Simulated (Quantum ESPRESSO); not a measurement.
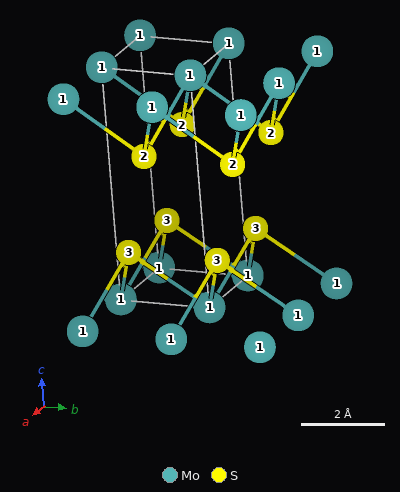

The structure as given in the input (ball-and-stick view of the reduced cell, repeated 2 × 2 × 1, seen slightly off an axis; atoms are numbered from 1 in the order of the input). Near neighbours in the crystal (not all of them lie inside the picture): Mo has 6 S at 2.36 to 2.42 Å; S has 3 Mo at 2.36 to 2.42 Å.

# Run report: MoS2, single-point calculation

The run: single-point calculation of MoS2 (P1, 3 atoms in the cell). Method and program: Kohn-Sham DFT of a periodic cell, PBE, GBRV 1.5 PBE, no spin polarisation (Quantum ESPRESSO 7.5).

The structure derives from an entry of the Crystallography Open Database.

Input file
```
&CONTROL
  calculation = 'scf'
  prefix = 'pwscf'
  outdir = './tmp'
  pseudo_dir = './pseudo'
  tprnfor = .true.
  tstress = .true.
  disk_io = 'nowf'
/
&SYSTEM
  ibrav = 0
  nat = 3
  ntyp = 2
  ecutwfc = 40
  ecutrho = 360
  nbnd = 20
  occupations = 'smearing'
  smearing = 'fd'
  degauss = 0.00999582
/
&ELECTRONS
  conv_thr = 6d-10
  electron_maxstep = 120
  mixing_beta = 0.5
/
ATOMIC_SPECIES
Mo    95.9500 mo_pbe_v1.uspp.F.UPF
S     32.0600 s_pbe_v1.4.uspp.F.UPF
CELL_PARAMETERS angstrom
   1.5855000000    0.9153888518    6.1149966667
  -1.5855000000    0.9153888518    6.1149966667
   0.0000000000   -1.8307777036    6.1149966667
ATOMIC_POSITIONS crystal
Mo    -0.0002890000   -0.0048390000    0.0066930000
S      0.2512320000    0.2471480000    0.2487840000
S      0.7487070000    0.7488640000    0.7504030000
K_POINTS automatic
7 7 7 0 0 0
```

Run on 1 thread of Arm Neoverse V1, 24 GiB of memory available, shared host.

Launch command:
```bash
OMP_NUM_THREADS=1 pw.x -in pw.in > pw.out
```

What the program printed
```
This program is part of the open-source Quantum ESPRESSO suite
     for quantum simulation of materials; please cite
         "P. Giannozzi et al., J. Phys.:Condens. Matter 21 395502 (2009);
         "P. Giannozzi et al., J. Phys.:Condens. Matter 29 465901 (2017);
         "P. Giannozzi et al., J. Chem. Phys. 152 154105 (2020);
          URL
     in publications or presentations arising from this work. More details at

     G-vector sticks info
     --------------------
     sticks:   dense  smooth     PW     G-vecs:    dense   smooth      PW
     Sum        2017     895    301                41493    12257    2391

     Using Slab Decomposition

     bravais-lattice index     =            0
     lattice parameter (alat)  =      12.0625  a.u.
     unit-cell volume          =     359.3486 (a.u.)^3
     number of atoms/cell      =            3
     number of atomic types    =            2
     number of electrons       =        26.00
     number of Kohn-Sham states=           20
     kinetic-energy cutoff     =      40.0000  Ry
     charge density cutoff     =     360.0000  Ry
     scf convergence threshold =      6.0E-10
     mixing beta               =       0.5000
     number of iterations used =            8  plain     mixing
     Exchange-correlation=  SLA  PW   PBX  PBC
                           (   1   4   3   4   0   0   0)

     celldm(1)=  12.062454  celldm(2)=   0.000000  celldm(3)=   0.000000
     celldm(4)=   0.000000  celldm(5)=   0.000000  celldm(6)=   0.000000

     crystal axes: (cart. coord. in units of alat)
               a(1) = (   0.248387   0.143406   0.957987 )
               a(2) = (  -0.248387   0.143406   0.957987 )
               a(3) = (   0.000000  -0.286813   0.957987 )

     reciprocal axes: (cart. coord. in units 2 pi/alat)
               b(1) = (  2.012985  1.162197  0.347952 )
               b(2) = ( -2.012985  1.162197  0.347952 )
               b(3) = (  0.000000 -2.324395  0.347952 )

     PseudoPot. # 1 for Mo read from file:
     mo_pbe_v1.uspp.F.UPF
     Pseudo is Ultrasoft + core correction, Zval = 14.0
     Generated by new atomic code, or converted to UPF format
     Using radial grid of  889 points,  6 beta functions with:
                l(1) =   0
                l(2) =   0
                l(3) =   1
                l(4) =   1
                l(5) =   2
                l(6) =   2
     Q(r) pseudized with  6 coefficients,  rinner =    1.000   1.000   1.000
                                                       1.000   1.000

     PseudoPot. # 2 for S  read from file:
     s_pbe_v1.4.uspp.F.UPF
     Pseudo is Ultrasoft + core correction, Zval =  6.0
     Generated by new atomic code, or converted to UPF format
     Using radial grid of  907 points,  6 beta functions with:
                l(1) =   0
                l(2) =   0
                l(3) =   1
                l(4) =   1
                l(5) =   2
                l(6) =   2
     Q(r) pseudized with  8 coefficients,  rinner =    1.300   1.300   1.300
                                                       1.300   1.300

     atomic species   valence    mass     pseudopotential
     Mo               14.00    95.95000     Mo( 1.00)
     S                 6.00    32.06000     S ( 1.00)

     No symmetry found

   Cartesian axes

     site n.     atom                  positions (alat units)
         1        Mo     tau(   1) = (   0.0011302  -0.0026550   0.0014992  )
         2        S      tau(   2) = (   0.0010144   0.0001164   0.7157731  )
         3        S      tau(   3) = (  -0.0000390  -0.0004639   2.1535289  )

     number of k points=   172  Fermi-Dirac smearing, width (Ry)=  0.0100

     Number of k-points >= 100: set verbosity='high' to print them.

     Dense  grid:    41493 G-vectors     FFT dimensions: (  75,  75,  75)

     Smooth grid:    12257 G-vectors     FFT dimensions: (  50,  50,  50)

     Initial potential from superposition of free atoms

     starting charge      25.9989, renormalised to      26.0000
     Starting wfcs are   21 randomized atomic wfcs

     Self-consistent Calculation

     iteration #  1     ecut=    40.00 Ry     beta= 0.50
     Davidson diagonalization with overlap
     ethr =  1.00E-02,  avg # of iterations =  4.9

     Threshold (ethr) on eigenvalues was too large:
     Diagonalizing with lowered threshold

     Davidson diagonalization with overlap
     ethr =  3.29E-04,  avg # of iterations =  4.0

     total energy              =    -187.64422349 Ry
     estimated scf accuracy    <       0.09838984 Ry

     iteration #  2     ecut=    40.00 Ry     beta= 0.50
     Davidson diagonalization with overlap
     ethr =  3.78E-04,  avg # of iterations =  2.2

     total energy              =    -187.64610121 Ry
     estimated scf accuracy    <       0.07540727 Ry

     iteration #  3     ecut=    40.00 Ry     beta= 0.50
     Davidson diagonalization with overlap
     ethr =  2.90E-04,  avg # of iterations =  2.1

     total energy              =    -187.66002689 Ry
     estimated scf accuracy    <       0.05728927 Ry

     iteration #  4     ecut=    40.00 Ry     beta= 0.50
     Davidson diagonalization with overlap
     ethr =  2.20E-04,  avg # of iterations =  1.0

     total energy              =    -187.66711030 Ry
     estimated scf accuracy    <       0.00076589 Ry

     iteration #  5     ecut=    40.00 Ry     beta= 0.50
     Davidson diagonalization with overlap
     c_bands:  1 eigenvalues not converged
     ethr =  2.95E-06,  avg # of iterations =  6.0

     total energy              =    -187.66720875 Ry
     estimated scf accuracy    <       0.00002740 Ry

     iteration #  6     ecut=    40.00 Ry     beta= 0.50
     Davidson diagonalization with overlap
     ethr =  1.05E-07,  avg # of iterations =  3.8

     total energy              =    -187.66721810 Ry
     estimated scf accuracy    <       0.00001796 Ry

     iteration #  7     ecut=    40.00 Ry     beta= 0.50
     Davidson diagonalization with overlap
     ethr =  6.91E-08,  avg # of iterations =  1.8

     total energy              =    -187.66722194 Ry
     estimated scf accuracy    <       0.00000136 Ry

     iteration #  8     ecut=    40.00 Ry     beta= 0.50
     Davidson diagonalization with overlap
     ethr =  5.23E-09,  avg # of iterations =  3.0

     total energy              =    -187.66722235 Ry
     estimated scf accuracy    <       0.00000005 Ry

     iteration #  9     ecut=    40.00 Ry     beta= 0.50
     Davidson diagonalization with overlap
     ethr =  1.86E-10,  avg # of iterations =  3.0

     total energy              =    -187.66722237 Ry
     estimated scf accuracy    <          7.2E-09 Ry

     iteration # 10     ecut=    40.00 Ry     beta= 0.50
     Davidson diagonalization with overlap
     ethr =  2.78E-11,  avg # of iterations =  2.1

     End of self-consistent calculation

     Number of k-points >= 100: set verbosity='high' to print the bands.

     the Fermi energy is    11.2779 ev

!    total energy              =    -187.66722238 Ry
     estimated scf accuracy    <          2.5E-10 Ry
     smearing contrib. (-TS)   =      -0.00574459 Ry
     internal energy E=F+TS    =    -187.66147779 Ry

     The total energy is F=E-TS. E is the sum of the following terms:
     one-electron contribution =     -86.31615628 Ry
     hartree contribution      =      54.41966259 Ry
     xc contribution           =     -36.35547828 Ry
     ewald contribution        =    -119.40950582 Ry

     convergence has been achieved in  10 iterations

     Forces acting on atoms (cartesian axes, Ry/au):

     atom    1 type  1   force =    -0.00160015    0.00565492   -0.02451301
     atom    2 type  2   force =    -0.00048133   -0.00309316   -0.02380848
     atom    3 type  2   force =     0.00208148   -0.00256176    0.04832150

     Total force =     0.059648     Total SCF correction =     0.000020

     Computing stress (Cartesian axis) and pressure

          total   stress  (Ry/bohr**3)                   (kbar)     P=       78.18
   0.00045319   0.00000893   0.00001998           66.67        1.31        2.94
   0.00000893   0.00045424   0.00000485            1.31       66.82        0.71
   0.00001998   0.00000485   0.00068687            2.94        0.71      101.04

=------------------------------------------------------------------------------=
   JOB DONE.
=------------------------------------------------------------------------------=
```

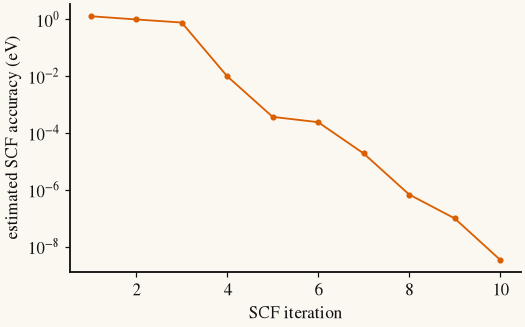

Convergence of the self-consistent field: estimated SCF accuracy against the iteration. The field takes 10 iterations in all.

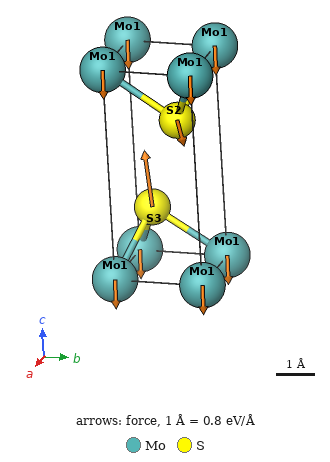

Forces on the atoms as orange arrows (ball-and-stick view of the reduced cell, seen slightly off an axis; atoms are numbered from 1 in the order of the input). The largest act on S3 (1.25 eV/Å); Mo1 (0.65 eV/Å); S2 (0.62 eV/Å). The geometry is not a stationary point of this energy.

Key numbers

| quantity | value |
| --- | --- |
| outcome | converged |
| space group (tolerance 0.01 Å) | P1 (1) |
| electrons treated | 26 |
| free energy | −2553.3426 eV |
| Fermi energy | 11.278 eV |
| gap on the k-point mesh | none (metallic) |
| pressure | 7.82 GPa |
| largest force (length of the vector) | 1.245 eV/Å |
| wall time | 5.4 min |
| peak memory | 0.27 GiB |

Points of doubt noted for this run: coarse mesh. The cell is under a pressure of 7.8 GPa at this level, so it is not at its volume of zero pressure.
